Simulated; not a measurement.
## What a change does: single-point calculation on Sc2CCl2

System: Sc2CCl2 (5 atoms in the cell).
Method of run A: DFT, PBE, dispersion d3bj, plane waves, PAW, no spin polarisation.

The structure derives from a Materials Project entry. The geometry comes from this level: r2scan-rvv10. Text and figures count atoms from 1; the logs count them from 0 in places.

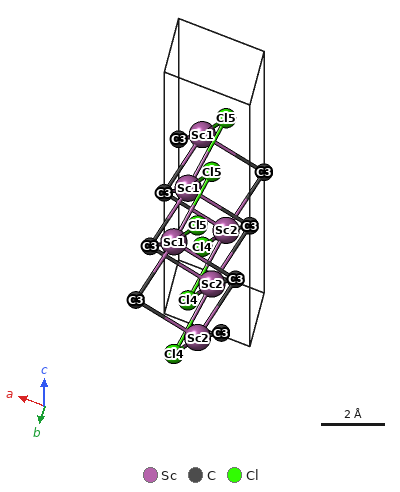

**Figure 1.** The input geometry (ball-and-stick view of the cell of the calculation, repeated 1 × 3 × 1, seen at an oblique angle; atoms are numbered from 1 in the order of the input). Near neighbours in the crystal (not all of them lie inside the picture): Sc has 3 C at 2.33 Å and 3 Cl at 2.58 Å; C has 6 Sc at 2.33 Å; Cl has 3 Sc at 2.58 Å.

**The input, run A**
```yaml
crystal:
  lattice:
    - [3.4271837892, 0.0, 0.0]
    - [-1.7135918946, 2.9680282249, 0.0]
    - [0.0, 0.0, 8.8646354423]
  atoms:
    - { symbol: Sc, position: [0.6666666667, 0.3333333333, 0.6384918566] }
    - { symbol: Sc, position: [0.3333333333, 0.6666666667, 0.3615081434] }
    - { symbol: C, position: [0.0, 0.0, 0.5] }
    - { symbol: Cl, position: [0.6666666667, 0.3333333333, 0.1741264178] }
    - { symbol: Cl, position: [0.3333333333, 0.6666666667, 0.8258735822] }
kpoints:
  mp_grid: { grid: [6, 6, 2] }
hamiltonian:
  xc: pbe
  dispersion: d3bj
scf:
  occupations: { method: fixed }
  n_extra_bands: 5
output:
  forces: true
  stress: true
  eigenvalues: true
```

Launched with:
```bash
dft run input.yaml --threads 4 --pin off --max-ram 4608MiB --backend cpu --events-out ev --progress --plain --runs-dir out
```

Hardware: 4 threads of Intel Xeon (Granite Rapids), 128 GiB of memory available, shared host.

**Output, shortened to warnings, some set-up lines, iterations and results (run A)**
```
Basis set: ecut = 420 eV, 1757 PW (Γ), exchange–correlation on 48×48×120 points (8 copies of the dense FFT grid, shifted against one another)
Symmetry: 12 space group operations
k-points: 14 of 72
Initial density: superposition of atomic densities (neutral atoms: chi_scale 0, normalization atom), corrected by the library's trained network
[...]
SCF iter   1: F=—  HF=-6690.786125 eV  |F-HF|=—  |Δ(HF+E_count)|=         —  Δρ=3.58e-3  dr2=2.94e-2  ethr=1.77e-3  ⟨swp⟩=4.5  Hψ=1354  notcnv=0  defer=34
SCF iter   2: F=—  HF=-6690.780927 eV  |F-HF|=—  |Δ(HF+E_count)|=   5.20e-3  Δρ=1.45e-3  dr2=3.72e-3  ethr=7.36e-5  ⟨swp⟩=2.0  Hψ=536  notcnv=0  defer=40
SCF iter   3: F=—  HF=-6690.780462 eV  |F-HF|=—  |Δ(HF+E_count)|=   4.66e-4  Δρ=6.97e-4  dr2=8.31e-4  ethr=9.31e-6  ⟨swp⟩=2.1  Hψ=486  notcnv=0  defer=40
SCF iter   4: F=—  HF=-6690.780384 eV  |F-HF|=—  |Δ(HF+E_count)|=   7.75e-5  Δρ=2.39e-4  dr2=7.19e-5  ethr=2.08e-6  ⟨swp⟩=2.0  Hψ=482  notcnv=0  defer=37
SCF iter   5: F=—  HF=-6690.780404 eV  |F-HF|=—  |Δ(HF+E_count)|=   1.95e-5  Δρ=6.44e-5  dr2=3.76e-6  ethr=1.80e-7  ⟨swp⟩=2.1  Hψ=480  notcnv=0  defer=24
SCF iter   6: F=—  HF=-6690.780408 eV  |F-HF|=—  |Δ(HF+E_count)|=   4.11e-6  Δρ=1.65e-5  dr2=3.10e-7  ethr=9.39e-9  ⟨swp⟩=2.0  Hψ=494  notcnv=0  defer=24
SCF iter   7: F=-6690.780408 eV  HF=-6690.780408 eV  |F-HF|=3.51e-8  |Δ(HF+E_count)|=   5.24e-7  Δρ=4.12e-6  dr2=2.46e-8  ethr=2.50e-10  ⟨swp⟩=11.1  Hψ=1626  notcnv=0
SCF 1 converged in 7 iterations: F = -6690.780408 eV  dr2 = 2.46e-8
SCF converged after 7 iterations
Free energy (F): -6690.780408 eV
Harris-Foulkes:  -6690.780408 eV  (|F-HF|=3.51e-8)
Internal energy: -6690.780408 eV  (E = F + TS)
E sigma→0 (E₀):  -6690.780408 eV
Fermi energy:    7.440438 eV
--- Per-component energies (eV) ---
  E_band       = -345.853510
  E_kinetic    = 936.513158
  E_local      = -2951.351636  (includes V_loc(G=0)·N_el)
  E_nonlocal   = 244.550232
  E_hartree    = 1110.375118
  E_xc         = -474.724338
  E_vxc        = -566.973712  (∫ρ·V_xc dr)
  E_paw        = -3326.697982  (= ΣΔE_a)
  E_vpaw       = -229.339324  (= ΣTr[D̂ρ^β])
  E_aug_tail   = 0.000205  (compensation charges beyond the density's cutoff)
  E_ewald      = -2227.975281
  E_disp       = -1.469885  (pairwise vdW)
  E_smearing   = -0.000000  (= −TS)
  E_closure    = 0.000000  (closes the sum)
  Σ components = -6690.780408   (vs F -6690.780408, Δ=0.00e0)
--- Forces (eV/Å), atoms counted from 1 ---
  atom   1  Sc     0.00000000     0.00000000    -0.08682521
  atom   2  Sc     0.00000000    -0.00000000     0.08682521
  atom   3  C     -0.00000000     0.00000000     0.00000000
  atom   4  Cl     0.00000000     0.00000000     0.01109472
  atom   5  Cl     0.00000000    -0.00000000    -0.01109472
  max |Σ_I F_I| component: 4.63e-18 eV/Å
--- Stress (GPa, compression-positive) ---
       -1.018133       0.000000       0.000000
        0.000000      -1.018133       0.000000
        0.000000       0.000000      -0.583978
  P = ⅓ Tr σ = -0.8734 GPa (-8.734 kbar)
```

For run B the input was changed thus:
```diff
-  dispersion: d3bj
+  pseudopotentials: { kind: nc }
```

What does this change do to the results?

The total energies belong to different models, so their difference says nothing on which is more stable or more accurate. The pressure goes from −0.87 to 1.82 GPa. The largest force goes from 0.087 to 0.053 eV/Å. The SCF takes 11 iterations against 7. The default cutoff goes from 420 to 1115.7 eV with the change. The plane waves at Γ go from 1757 to 7645. The two runs start from different initial densities, which also moves the count.

**Output, shortened to warnings, some set-up lines, iterations and results (run B)**
```
Basis set: ecut = 1115.666836 eV, 7645 PW (Γ), exchange–correlation on 80×80×200 points (8 copies of the dense FFT grid, shifted against one another)
Symmetry: 12 space group operations
k-points: 14 of 72
Initial density: superposition of atomic densities (chi_scale 0.1, normalization cell, long waves 90 % of neutral atoms (reshape's long-wave potential 1.90 eV rms, cloud 2.72 Å wide))
[...]
SCF iter   1: F=—  HF=-3716.681409 eV  |F-HF|=—  |Δ(HF+E_count)|=         —  Δρ=2.16e-1  dr2=2.50e2  ethr=3.10e-3  ⟨swp⟩=6.9  Hψ=1606  notcnv=0  defer=33
SCF iter   2: F=—  HF=-3700.599788 eV  |F-HF|=—  |Δ(HF+E_count)|=    1.61e1  Δρ=8.39e-2  dr2=7.88e0  ethr=3.10e-3  ⟨swp⟩=6.1  Hψ=1316  notcnv=0  defer=31
SCF iter   3: F=—  HF=-3698.552683 eV  |F-HF|=—  |Δ(HF+E_count)|=    2.05e0  Δρ=3.95e-2  dr2=1.68e0  ethr=3.10e-3  ⟨swp⟩=3.6  Hψ=812  notcnv=0  defer=30
SCF iter   4: F=—  HF=-3698.070828 eV  |F-HF|=—  |Δ(HF+E_count)|=   4.82e-1  Δρ=8.77e-3  dr2=3.41e-1  ethr=3.10e-3  ⟨swp⟩=3.2  Hψ=718  notcnv=0  defer=32
SCF iter   5: F=—  HF=-3698.053008 eV  |F-HF|=—  |Δ(HF+E_count)|=   1.78e-2  Δρ=7.36e-3  dr2=1.63e-1  ethr=8.52e-4  ⟨swp⟩=3.5  Hψ=561  notcnv=0  defer=40
SCF iter   6: F=—  HF=-3698.028068 eV  |F-HF|=—  |Δ(HF+E_count)|=   2.49e-2  Δρ=2.16e-3  dr2=2.46e-2  ethr=4.07e-4  ⟨swp⟩=3.1  Hψ=514  notcnv=0  defer=39
SCF iter   7: F=—  HF=-3698.026865 eV  |F-HF|=—  |Δ(HF+E_count)|=   1.20e-3  Δρ=1.57e-3  dr2=4.22e-3  ethr=6.15e-5  ⟨swp⟩=3.1  Hψ=530  notcnv=0  defer=40
SCF iter   8: F=—  HF=-3698.026176 eV  |F-HF|=—  |Δ(HF+E_count)|=   6.89e-4  Δρ=2.36e-4  dr2=8.74e-5  ethr=1.05e-5  ⟨swp⟩=3.9  Hψ=689  notcnv=0  defer=40
SCF iter   9: F=—  HF=-3698.026108 eV  |F-HF|=—  |Δ(HF+E_count)|=   6.86e-5  Δρ=7.49e-5  dr2=2.63e-5  ethr=2.18e-7  ⟨swp⟩=2.2  Hψ=552  notcnv=0  defer=40
SCF iter  10: F=—  HF=-3698.026104 eV  |F-HF|=—  |Δ(HF+E_count)|=   4.17e-6  Δρ=1.72e-5  dr2=4.49e-7  ethr=6.57e-8  ⟨swp⟩=2.1  Hψ=493  notcnv=0  defer=40
SCF iter  11: F=-3698.026104 eV  HF=-3698.026104 eV  |F-HF|=1.44e-8  |Δ(HF+E_count)|=   2.81e-7  Δρ=9.93e-6  dr2=6.11e-8  ethr=2.50e-10  ⟨swp⟩=17.4  Hψ=2840  notcnv=0
SCF 1 converged in 11 iterations: F = -3698.026104 eV  dr2 = 6.11e-8
SCF converged after 11 iterations
Free energy (F): -3698.026104 eV
Harris-Foulkes:  -3698.026104 eV  (|F-HF|=1.44e-8)
Internal energy: -3698.026104 eV  (E = F + TS)
E sigma→0 (E₀):  -3698.026104 eV
Fermi energy:    7.445080 eV
--- Per-component energies (eV) ---
  E_band       = -345.858497
  E_kinetic    = 1375.754987
  E_local      = -3463.592991  (includes V_loc(G=0)·N_el)
  E_nonlocal   = 256.055609
  E_hartree    = 1107.239955
  E_xc         = -745.508383
  E_vxc        = -728.559184  (∫ρ·V_xc dr)
  E_ewald      = -2227.975281
  E_smearing   = -0.000000  (= −TS)
  E_closure    = 0.000000  (closes the sum)
  Σ components = -3698.026104   (vs F -3698.026104, Δ=0.00e0)
--- Forces (eV/Å), atoms counted from 1 ---
  atom   1  Sc     0.00000000    -0.00000000    -0.05279204
  atom   2  Sc    -0.00000000     0.00000000     0.05279204
  atom   3  C     -0.00000000    -0.00000000     0.00000000
  atom   4  Cl    -0.00000000     0.00000000    -0.00644944
  atom   5  Cl    -0.00000000    -0.00000000     0.00644944
  max |Σ_I F_I| component: 1.85e-17 eV/Å
--- Stress (GPa, compression-positive) ---
        1.717682       0.000000       0.000000
        0.000000       1.717682       0.000000
        0.000000       0.000000       2.015572
  P = ⅓ Tr σ = 1.8170 GPa (18.170 kbar)
```

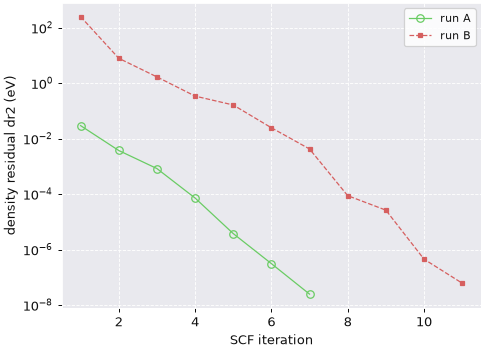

**Figure 2.** Convergence of the two runs: density residual dr2 against the SCF iteration. Run A takes 7 iterations in all, and run B takes 11.

**The two runs side by side**

```tsv
quantity	run A	run B
outcome	converged	converged
free energy per atom (eV)	−1338.1561	−739.6052
gap on the mesh (eV)	0.81	0.81
pressure (GPa)	−0.87	1.82
largest force (eV/Å)	0.087	0.053
SCF iterations	7	11
irreducible k-points	14	14
plane waves at Γ	1757	7645
```

Time and hardware: of two timed runs behind this (inputs of 5 atoms), the shorter needed 0.46 s of wall time and the longer 1.6 s, on 4 threads of Intel Xeon 6975P-C (Granite Rapids). The machines were shared with other jobs. The program was a development build.
